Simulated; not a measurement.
Run report: WS$_{2}$, single-point calculation

- system: WS$_{2}$ (P1, 3 atoms in the cell)
- method: DFT, LDA, plane waves, PAW, no spin polarisation

The structure derives from a Materials Project entry. Some settings of this run were made unusual or wrong on purpose. Figures and captions count atoms from 1; the log counts them from 0 in places.

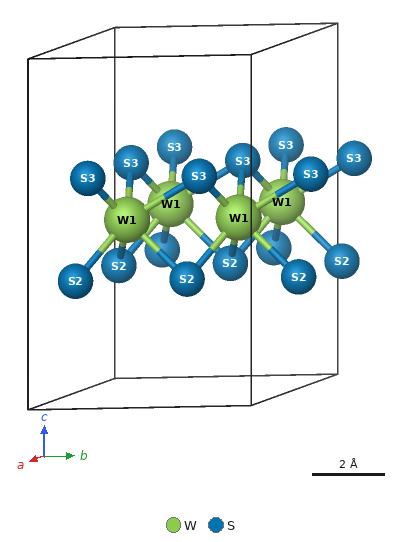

Fig. 1: The structure (ball-and-stick view of the 2 × 2 repeat of the cell, with the vacuum cut short, seen slightly off an axis; bonded neighbours outside the cell are drawn too; atoms are numbered from 1 in the order of the input). Near neighbours in the crystal (not all of them lie inside the picture): W has 6 S at 1.95 to 2.46 Å; S has 3 W at 1.95 to 2.46 Å.

Input
```yaml
crystal:
  lattice:
    - [3.1254814186, 0.0, 0.0]
    - [-1.5627407093, 2.7067463075, 0.0]
    - [0.0, 0.0, 16.9531110566]
  atoms:
    - { symbol: W, position: [0.345835364, 0.6348255461, 0.0049983551] }
    - { symbol: S, position: [0.6791686974, 0.3014922128, 0.9129462797] }
    - { symbol: S, position: [0.6416626053, 0.3970155745, 0.0820553653] }
basis:
  ecutwfc: 420
kpoints:
  mp_grid: { grid: [12, 12, 2] }
hamiltonian:
  xc: lda
scf:
  occupations: { method: gaussian, width: 0.05 }
  mixing: { algorithm: anderson, beta: 0.005, ndim: 1 }
  max_iter: 80
output:
  forces: true
  eigenvalues: true
  stress: true
```

Hardware: 1 thread of Arm Neoverse V1, 24 GiB of memory available, shared host.

Launch command:
```bash
dft run input.yaml --threads 1 --pin off --max-ram 2560MiB --backend cpu --events-out ev --progress --plain --runs-dir out
```

Output
```
Engine: dft, aarch64-unknown-linux-gnu
Pseudopotentials: kind: paw
Pseudopotential: W, paw, valence charge 14, recommended cutoff 420 eV (normal), W.paw
Pseudopotential: S, paw, valence charge 6, recommended cutoff 420 eV (normal), S.paw
Functional definition: SPW92
  exchange = slater_x
  correlation = pw_c
Crystal: 3 atoms, lattice volume = 143.421 Å³
Basis set: ecut = 420 eV, 2793 PW (Γ)
Bands: 17, of which v1, the nominal top of the filled ones, is band 13 counted from 1 (12 counted from 0)
Symmetry: 1 space group operations
Space group: P1 (ITA 1), of the structure as read, at distance tolerance 5.2e-5 Å
k-points: 148 of 288 (time reversal used)
Non-local potential: W, projectors of the file, l = 0: 3, l = 1: 2, l = 2: 2, l = 3: 1
Non-local potential: S, projectors of the file, l = 0: 2, l = 1: 2, l = 2: 2
PAW form: soft (Blöchl's): semilocal exchange-correlation on the pseudo side does not see the compensation charge
PAW frozen core: W, regenerated for the run's functional, and the local potential with it (the file was generated under x = pbe(κ = 0.804, μ = 0.2195149727645171), c = pbe(β = 0.06672455060314922))
PAW frozen core: S, regenerated for the run's functional, and the local potential with it (the file was generated under x = pbe(κ = 0.804, μ = 0.2195149727645171), c = pbe(β = 0.06672455060314922))
PAW one-centre angular grid: W, 590 points (default); XC on 64 Gauss nodes
PAW one-centre angular grid: S, 110 points (default); XC on 64 Gauss nodes
Initial density: superposition of atomic densities (neutral atoms: chi_scale 0, normalization atom), corrected by the library's trained network
Initial wavefunctions: pseudopotential atomic-orbital guess
Functional: x = slater, c = lda
SCF iter   1: F=—  HF=-11869.303902 eV  |F-HF|=—  |Δ(HF+E_count)|=         —  Δρ=8.28e-3  dr2=3.61e-1  ethr=1.77e-3  ⟨swp⟩=10.2  Hψ=19837  notcnv=0
preconditioner: auto → Resta (q_TF=auto, 2.053 Å⁻¹)  ε∞=3.0  [insulator: Δε(μ)=0.602 eV  Ē_g=9.211 eV  σ=0.050 eV  W_gap=1.00  n_scr=10 (ndim 1)  ℏωp=13.2 eV  f_vac=0.623  D(μ)=0.00/eV (n_scr^D=0)  ε∞_Penn≈3.0  vacuum switching on, ρ_ref=6.2e-3 e/Å³]
SCF iter   2: F=—  HF=-11869.301429 eV  |F-HF|=—  |Δ(HF+E_count)|=   2.47e-3  Δρ=8.27e-3  dr2=3.58e-1  ethr=1.39e-3  ⟨swp⟩=1.0  Hψ=3700  notcnv=0
SCF iter   3: F=—  HF=-11869.299864 eV  |F-HF|=—  |Δ(HF+E_count)|=   1.57e-3  Δρ=8.17e-3  dr2=3.47e-1  ethr=1.38e-3  ⟨swp⟩=1.0  Hψ=2516  notcnv=0
SCF iter   4: F=—  HF=-11869.298291 eV  |F-HF|=—  |Δ(HF+E_count)|=   1.57e-3  Δρ=8.06e-3  dr2=3.34e-1  ethr=1.33e-3  ⟨swp⟩=1.0  Hψ=2516  notcnv=0
SCF iter   5: F=—  HF=-11869.296810 eV  |F-HF|=—  |Δ(HF+E_count)|=   1.48e-3  Δρ=7.95e-3  dr2=3.23e-1  ethr=1.29e-3  ⟨swp⟩=1.0  Hψ=2517  notcnv=0
SCF iter   6: F=—  HF=-11869.295432 eV  |F-HF|=—  |Δ(HF+E_count)|=   1.38e-3  Δρ=7.85e-3  dr2=3.11e-1  ethr=1.24e-3  ⟨swp⟩=1.0  Hψ=2519  notcnv=0
SCF iter   7: F=—  HF=-11869.294211 eV  |F-HF|=—  |Δ(HF+E_count)|=   1.22e-3  Δρ=7.75e-3  dr2=3.00e-1  ethr=1.20e-3  ⟨swp⟩=1.1  Hψ=2532  notcnv=0
SCF iter   8: F=—  HF=-11869.292786 eV  |F-HF|=—  |Δ(HF+E_count)|=   1.43e-3  Δρ=7.65e-3  dr2=2.90e-1  ethr=1.16e-3  ⟨swp⟩=1.2  Hψ=2553  notcnv=0
SCF iter   9: F=—  HF=-11869.291445 eV  |F-HF|=—  |Δ(HF+E_count)|=   1.34e-3  Δρ=7.55e-3  dr2=2.80e-1  ethr=1.11e-3  ⟨swp⟩=1.2  Hψ=2580  notcnv=0
SCF iter  10: F=—  HF=-11869.290127 eV  |F-HF|=—  |Δ(HF+E_count)|=   1.32e-3  Δρ=7.45e-3  dr2=2.70e-1  ethr=1.08e-3  ⟨swp⟩=1.2  Hψ=2581  notcnv=0
SCF iter  11: F=—  HF=-11869.288800 eV  |F-HF|=—  |Δ(HF+E_count)|=   1.33e-3  Δρ=7.36e-3  dr2=2.60e-1  ethr=1.04e-3  ⟨swp⟩=1.3  Hψ=2595  notcnv=0
SCF iter  12: F=—  HF=-11869.287536 eV  |F-HF|=—  |Δ(HF+E_count)|=   1.26e-3  Δρ=7.26e-3  dr2=2.51e-1  ethr=1.00e-3  ⟨swp⟩=1.2  Hψ=2574  notcnv=0
SCF iter  13: F=—  HF=-11869.286325 eV  |F-HF|=—  |Δ(HF+E_count)|=   1.21e-3  Δρ=7.17e-3  dr2=2.43e-1  ethr=9.67e-4  ⟨swp⟩=1.2  Hψ=2576  notcnv=0
SCF iter  14: F=—  HF=-11869.285365 eV  |F-HF|=—  |Δ(HF+E_count)|=   9.60e-4  Δρ=7.08e-3  dr2=2.34e-1  ethr=9.33e-4  ⟨swp⟩=1.1  Hψ=2545  notcnv=0
SCF iter  15: F=—  HF=-11869.284197 eV  |F-HF|=—  |Δ(HF+E_count)|=   1.17e-3  Δρ=7.00e-3  dr2=2.26e-1  ethr=9.01e-4  ⟨swp⟩=1.2  Hψ=2551  notcnv=0
SCF iter  16: F=—  HF=-11869.283136 eV  |F-HF|=—  |Δ(HF+E_count)|=   1.06e-3  Δρ=6.91e-3  dr2=2.18e-1  ethr=8.70e-4  ⟨swp⟩=1.2  Hψ=2553  notcnv=0
SCF iter  17: F=—  HF=-11869.282118 eV  |F-HF|=—  |Δ(HF+E_count)|=   1.02e-3  Δρ=6.83e-3  dr2=2.11e-1  ethr=8.40e-4  ⟨swp⟩=1.1  Hψ=2548  notcnv=0
SCF iter  18: F=—  HF=-11869.281165 eV  |F-HF|=—  |Δ(HF+E_count)|=   9.53e-4  Δρ=6.75e-3  dr2=2.04e-1  ethr=8.11e-4  ⟨swp⟩=1.1  Hψ=2537  notcnv=0
SCF iter  19: F=—  HF=-11869.280206 eV  |F-HF|=—  |Δ(HF+E_count)|=   9.59e-4  Δρ=6.66e-3  dr2=1.97e-1  ethr=7.83e-4  ⟨swp⟩=1.1  Hψ=2560  notcnv=0
SCF iter  20: F=—  HF=-11869.279314 eV  |F-HF|=—  |Δ(HF+E_count)|=   8.91e-4  Δρ=6.59e-3  dr2=1.90e-1  ethr=7.56e-4  ⟨swp⟩=1.2  Hψ=2546  notcnv=0
SCF iter  21: F=—  HF=-11869.278471 eV  |F-HF|=—  |Δ(HF+E_count)|=   8.44e-4  Δρ=6.51e-3  dr2=1.83e-1  ethr=7.30e-4  ⟨swp⟩=1.1  Hψ=2536  notcnv=0
SCF iter  22: F=—  HF=-11869.277661 eV  |F-HF|=—  |Δ(HF+E_count)|=   8.10e-4  Δρ=6.43e-3  dr2=1.77e-1  ethr=7.06e-4  ⟨swp⟩=1.1  Hψ=2528  notcnv=0
SCF iter  23: F=—  HF=-11869.276878 eV  |F-HF|=—  |Δ(HF+E_count)|=   7.82e-4  Δρ=6.36e-3  dr2=1.71e-1  ethr=6.82e-4  ⟨swp⟩=1.1  Hψ=2537  notcnv=0
SCF iter  24: F=—  HF=-11869.276113 eV  |F-HF|=—  |Δ(HF+E_count)|=   7.65e-4  Δρ=6.29e-3  dr2=1.65e-1  ethr=6.59e-4  ⟨swp⟩=1.1  Hψ=2533  notcnv=0
SCF iter  25: F=—  HF=-11869.275360 eV  |F-HF|=—  |Δ(HF+E_count)|=   7.53e-4  Δρ=6.21e-3  dr2=1.60e-1  ethr=6.36e-4  ⟨swp⟩=1.1  Hψ=2544  notcnv=0
SCF iter  26: F=—  HF=-11869.274655 eV  |F-HF|=—  |Δ(HF+E_count)|=   7.05e-4  Δρ=6.14e-3  dr2=1.55e-1  ethr=6.15e-4  ⟨swp⟩=1.1  Hψ=2542  notcnv=0
SCF iter  27: F=—  HF=-11869.273954 eV  |F-HF|=—  |Δ(HF+E_count)|=   7.01e-4  Δρ=6.07e-3  dr2=1.49e-1  ethr=5.94e-4  ⟨swp⟩=1.1  Hψ=2541  notcnv=0
SCF iter  28: F=—  HF=-11869.273293 eV  |F-HF|=—  |Δ(HF+E_count)|=   6.61e-4  Δρ=6.01e-3  dr2=1.44e-1  ethr=5.74e-4  ⟨swp⟩=1.1  Hψ=2541  notcnv=0
SCF iter  29: F=—  HF=-11869.272666 eV  |F-HF|=—  |Δ(HF+E_count)|=   6.26e-4  Δρ=5.94e-3  dr2=1.40e-1  ethr=5.55e-4  ⟨swp⟩=1.1  Hψ=2524  notcnv=0
SCF iter  30: F=—  HF=-11869.272055 eV  |F-HF|=—  |Δ(HF+E_count)|=   6.11e-4  Δρ=5.88e-3  dr2=1.35e-1  ethr=5.37e-4  ⟨swp⟩=1.1  Hψ=2536  notcnv=0
SCF iter  31: F=—  HF=-11869.271276 eV  |F-HF|=—  |Δ(HF+E_count)|=   7.79e-4  Δρ=5.81e-3  dr2=1.30e-1  ethr=3.85e-6  ⟨swp⟩=3.4  Hψ=12302  notcnv=0
Mixer restart at iter 31: flushing history
iteration 31: the SCF's residuals had fallen too slowly under its mixing. It goes on by minimising its free energy, and can end on another state than longer mixing would; under `scf.algorithm: density_mixing` no SCF does so, but by `scf.convergence.dm_fallback`
SCF iter  32: F=—  HF=-11869.259210 eV  |F-HF|=—  |Δ(HF+E_count)|=   1.21e-2  Δρ=1.95e-3  dr2=2.80e-2  ethr=3.85e-6  ⟨swp⟩=5.0  Hψ=30409  notcnv=0
SCF iter  33: F=—  HF=-11869.254504 eV  |F-HF|=—  |Δ(HF+E_count)|=   4.71e-3  Δρ=5.18e-4  dr2=1.44e-3  ethr=3.85e-6  ⟨swp⟩=5.5  Hψ=18535  notcnv=0
SCF iter  34: F=—  HF=-11869.254237 eV  |F-HF|=—  |Δ(HF+E_count)|=   2.67e-4  Δρ=6.87e-5  dr2=2.16e-5  ethr=3.85e-6  ⟨swp⟩=4.1  Hψ=13880  notcnv=0
SCF iter  35: F=—  HF=-11869.254233 eV  |F-HF|=—  |Δ(HF+E_count)|=   4.20e-6  Δρ=7.61e-6  dr2=3.18e-7  ethr=8.30e-8  ⟨swp⟩=2.6  Hψ=8773  notcnv=0
SCF iter  36: F=-11869.254233 eV  HF=-11869.254233 eV  |F-HF|=3.43e-9  |Δ(HF+E_count)|=   5.34e-8  Δρ=1.54e-6  dr2=4.21e-9  ethr=3.85e-10  ⟨swp⟩=4.9  Hψ=12312  notcnv=0
SCF iter  37: F=-11869.254233 eV  HF=-11869.254233 eV  |F-HF|=3.43e-9  |Δ(HF+E_count)|=  1.82e-12  Δρ=1.54e-6  dr2=4.21e-9  ethr=1.62e-11  ⟨swp⟩=2.4  Hψ=12191  notcnv=0
SCF 1 converged in 37 iterations: F = -11869.254233 eV  dr2 = 4.21e-9
  greatest PAW one-centre occupation: 1.000 electrons in one spin orbital (limit 2), on the W atom at site 0 (counted from 0), in its partial waves of l = 0
```

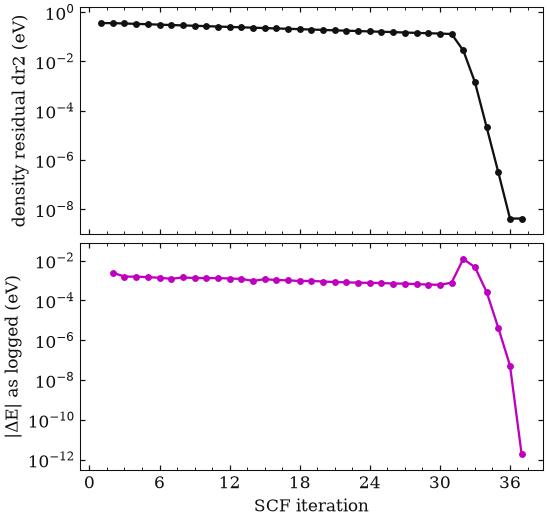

Fig. 2: Convergence of the self-consistent field: density residual dr2 and size of the energy change against the SCF iteration. The residual lingers near 0.2 from about step 1 to 31 before it falls again.

```
SCF converged after 37 iterations
Free energy (F): -11869.254233 eV
Harris-Foulkes:  -11869.254233 eV  (|F-HF|=3.43e-9)
Internal energy: -11869.254233 eV  (E = F + TS)
E sigma→0 (E₀):  -11869.254233 eV
Fermi energy:    1.245769 eV
--- Per-component energies (eV) ---
  E_band       = -474.084773
  E_kinetic    = 683.018254
  E_local      = -13296.421651  (includes V_loc(G=0)·N_el)
  E_nonlocal   = 67.368003
  E_hartree    = 6318.224906
  E_xc         = -463.202238
  E_vxc        = -421.541709  (∫ρ·V_xc dr)
  E_paw        = -9448.876704  (= ΣΔE_a)
  E_vpaw       = -142.957122  (= ΣTr[D̂ρ^β])
  E_aug_tail   = -0.000063  (compensation charges beyond the density's cutoff)
  E_ewald      = 4270.045712
  E_core_change = 0.589548  (= ΣΔE_core)
  E_smearing   = -0.000000  (= −TS)
  E_closure    = -0.000000  (closes the sum)
  Σ components = -11869.254233   (vs F -11869.254233, Δ=0.00e0)
--- Forces (eV/Å), atoms counted from 1 ---
  atom   1  W     -7.55065661     5.17733165    -9.38198547
  atom   2  S     -0.24367763    -0.05001409    -0.75639437
  atom   3  S      7.79434671    -5.12732665    10.13796207
  max |Σ_I F_I| component: 4.18e-4 eV/Å
--- Stress (GPa, compression-positive) ---
       11.893937      -3.987234      11.799439
       -3.987234       3.642787      -7.395329
       11.799439      -7.395329      16.113716
  P = ⅓ Tr σ = 10.5501 GPa (105.501 kbar)
--- Band table (eV; the first three rows and the last of 148) ---
  k-point 0: bands = ["-73.4823", "-38.1380", "-37.7550", "-37.6267", "-15.3067", "-12.9144", "-6.7612", "-4.0290", "-3.9256", "-2.4898", "-1.7484", "-0.8803", "0.9183", "1.9020", "2.8354", "3.8805", "4.5922"]
  k-point 1: bands = ["-73.4823", "-38.1380", "-37.7550", "-37.6267", "-15.3067", "-12.9144", "-6.7612", "-4.0290", "-3.9256", "-2.4898", "-1.7484", "-0.8803", "0.9184", "1.9021", "2.8354", "3.8805", "4.5923"]
  k-point 2: bands = ["-73.4808", "-38.1384", "-37.7603", "-37.6527", "-15.1829", "-12.8752", "-6.6432", "-4.2559", "-3.9341", "-2.5557", "-1.9358", "-0.9781", "0.8611", "1.9905", "2.8043", "3.8844", "4.5521"]
  k-point 147: bands = ["-73.4578", "-38.4198", "-37.8526", "-37.7378", "-12.9794", "-12.4098", "-6.9423", "-5.0474", "-4.2524", "-3.6124", "-2.0788", "-1.3799", "-0.9704", "2.5779", "3.3439", "4.4924", "5.6127"]
```

What the run reported

- outcome: converged
- space group (tolerance 0.01 Å): P1 (1)
- electrons treated: 26
- free energy: −11869.2542 eV
- Fermi energy: 1.246 eV
- gap on the k-point mesh: 0.66 eV
- pressure: 10.55 GPa
- largest force (length of the vector): 13.778 eV/Å
- wall time: 2.7 min
- peak memory: 0.91 GiB

Notes

The input was spoiled on purpose: mixing far too weak (`scf.mixing`). It hardly changed the energy here: the run converged to that of the sound run within 1 meV per atom.
